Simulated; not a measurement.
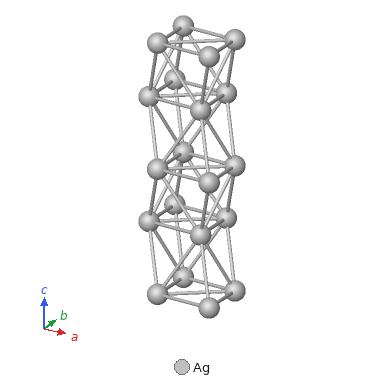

System: Mg on a slab of content Ag. The picture shows the clean slab (repeated in the plane, vacuum cut away).

Starting cell:
```yaml
crystal:
  lattice:
    - [5.76110, 0.00000, 0.00000]
    - [-2.88050, 4.98920, 0.00000]
    - [0.00000, 0.00000, 26.42690]
  atoms:
    - { symbol: Ag, position: [0.33333, 0.16667, 0.32164] }
    - { symbol: Ag, position: [0.33333, 0.66667, 0.32164] }
    - { symbol: Ag, position: [0.83333, 0.16667, 0.32164] }
    - { symbol: Ag, position: [0.83333, 0.66667, 0.32164] }
    - { symbol: Ag, position: [0.16667, 0.33333, 0.41082] }
    - { symbol: Ag, position: [0.16667, 0.83333, 0.41082] }
    - { symbol: Ag, position: [0.66667, 0.33333, 0.41082] }
    - { symbol: Ag, position: [0.66667, 0.83333, 0.41082] }
    - { symbol: Ag, position: [0.33333, 0.16667, 0.49961] }
    - { symbol: Ag, position: [0.33333, 0.66667, 0.49961] }
    - { symbol: Ag, position: [0.83333, 0.16667, 0.49961] }
    - { symbol: Ag, position: [0.83333, 0.66667, 0.49961] }
    - { symbol: Ag, position: [0.16667, 0.33333, 0.58843] }
    - { symbol: Ag, position: [0.16667, 0.83333, 0.58843] }
    - { symbol: Ag, position: [0.66667, 0.33333, 0.58843] }
    - { symbol: Ag, position: [0.66667, 0.83333, 0.58843] }
    - { symbol: Ag, position: [0.33333, 0.16667, 0.67902] }
    - { symbol: Ag, position: [0.33333, 0.66667, 0.67902] }
    - { symbol: Ag, position: [0.83333, 0.16667, 0.67902] }
    - { symbol: Ag, position: [0.83333, 0.66667, 0.67902] }
```

One of the inputs:
```
crystal:
  lattice:
    - [5.7610566279, 0.0, 0.0]
    - [-2.8805283139, 4.9892213924, 0.0]
    - [0.0, 0.0, 28.4269450379]
  atoms:
    - { symbol: Ag, position: [0.3333333333, 0.1666666667, 0.2990120812] }
    - { symbol: Ag, position: [0.3333333333, 0.6666666667, 0.2990120812] }
    - { symbol: Ag, position: [0.8333333333, 0.1666666667, 0.2990120812] }
    - { symbol: Ag, position: [0.8333333333, 0.6666666667, 0.2990120812] }
    - { symbol: Ag, position: [0.1666666667, 0.3333333333, 0.3819170947] }
    - { symbol: Ag, position: [0.1666666667, 0.8333333333, 0.3819170947] }
    - { symbol: Ag, position: [0.6666666667, 0.3333333333, 0.3819170947] }
    - { symbol: Ag, position: [0.6666666667, 0.8333333333, 0.3819170947] }
    - { symbol: Ag, position: [0.3333333333, 0.1666666667, 0.4644601685] }
    - { symbol: Ag, position: [0.3333333333, 0.6666666667, 0.4644601685] }
    - { symbol: Ag, position: [0.8333333333, 0.1666666667, 0.4644601685] }
    - { symbol: Ag, position: [0.8333333333, 0.6666666667, 0.4644601685] }
    - { symbol: Ag, position: [0.1666666667, 0.3333333333, 0.5470280692] }
    - { symbol: Ag, position: [0.1666666667, 0.8333333333, 0.5470280692] }
    - { symbol: Ag, position: [0.6666666667, 0.3333333333, 0.5470280692] }
    - { symbol: Ag, position: [0.6666666667, 0.8333333333, 0.5470280692] }
    - { symbol: Ag, position: [0.3333333333, 0.1666666667, 0.631248427] }
    - { symbol: Ag, position: [0.3333333333, 0.6666666667, 0.631248427] }
    - { symbol: Ag, position: [0.8333333333, 0.1666666667, 0.631248427] }
    - { symbol: Ag, position: [0.8333333333, 0.6666666667, 0.631248427] }
    - { symbol: Mg, position: [0.8333333333, 0.6666666667, 0.7318571978] }
basis:
  ecutwfc: 420
kpoints:
  mp_grid: { grid: [6, 6, 1] }
hamiltonian:
  xc: pbe
  dispersion: d3bj
scf:
  occupations: { method: gaussian, width: 0.1 }
output:
  forces: true
  eigenvalues: true
  write_density: true
  write_potential: true
  elf: true
  volumetric_format: npy
relax:
  adjacent_minimum: "off"
  f_tol: 0.03
  max_steps: 70
  constraints: [{ sites: [0, 1, 2, 3, 4, 5, 6, 7] }]
efield:
  axis: 3
  dipole_correction: true
  ramp_width: 0.04
```

Run as:
```bash
dft run input.yaml --threads 4 --pin off --max-ram 10240MiB --backend cpu --events-out ev --progress --plain --runs-dir out
```

How it was computed, with an electronic-structure code: adsorption at several starting sites on a slab cut from the named crystal, one adsorbate a surface cell, the lower planes held, the adsorption energy counts from the clean slab and the free, spin-polarised adsorbate, negative where bound, plane waves with PAW datasets, Γ-centred k mesh. Level: PBE with D3(BJ), no spin polarisation.

```csv
setting,value
crystal formula,Ag
crystal space group number,194
Miller index h,0
Miller index k,0
Miller index l,1
top plane,Ag
bottom plane,Ag
planes,5
surface cell,"(2, 2)"
slab thickness as cut,9.43 Å
vacuum,17 Å
surface area,28.74 Å²
wave cutoff,420 eV
k mesh,6×6×1
occupations,Gaussian
smearing width,0.1 eV
boundary,dipole corrected
adsorbate,Mg
```

Sites are named by a rule of distances and placed in fractions of the cell vectors a and b; the slab's top layers relax too; key: 1 = top site at (0.83, 0.67); 2 = hollow site at (0.50, 0.50).

Predict the adsorption energy of each starting site.

Among these starts the lowest is no. 2, at −1.641 eV; no. 1 is 0.253 eV higher.

| starting site | adsorption energy (eV) | height over highest slab atom (Å) | dipole change (e Å) |
| --- | --- | --- | --- |
| no. 1 | −1.388 | 2.496 | 0.182 |
| no. 2 | −1.641 | 1.975 | 0.204 |

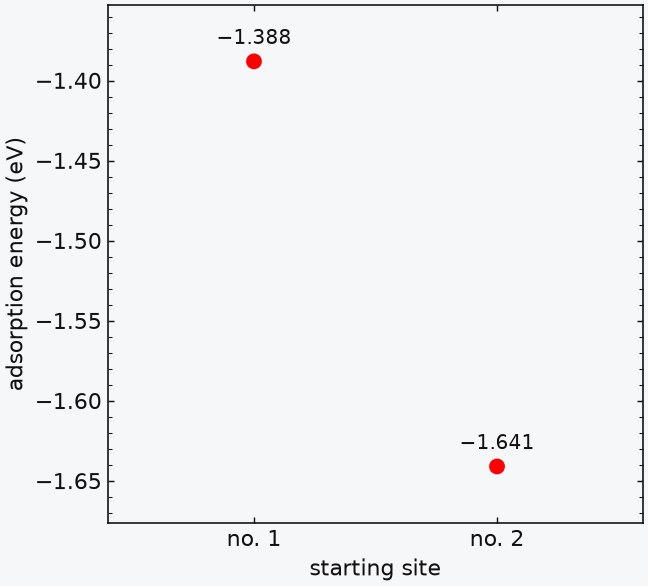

Note: xc potential rough in thin density.

Time and hardware: 3 timed runs behind this (PBE+D3(BJ) relaxation; inputs of 20 to 21 atoms) took 83 s to 2.8 min of wall time each, on 4 threads of Intel Xeon Platinum 8488C (Sapphire Rapids). The hosts were shared, and the program was a development build.
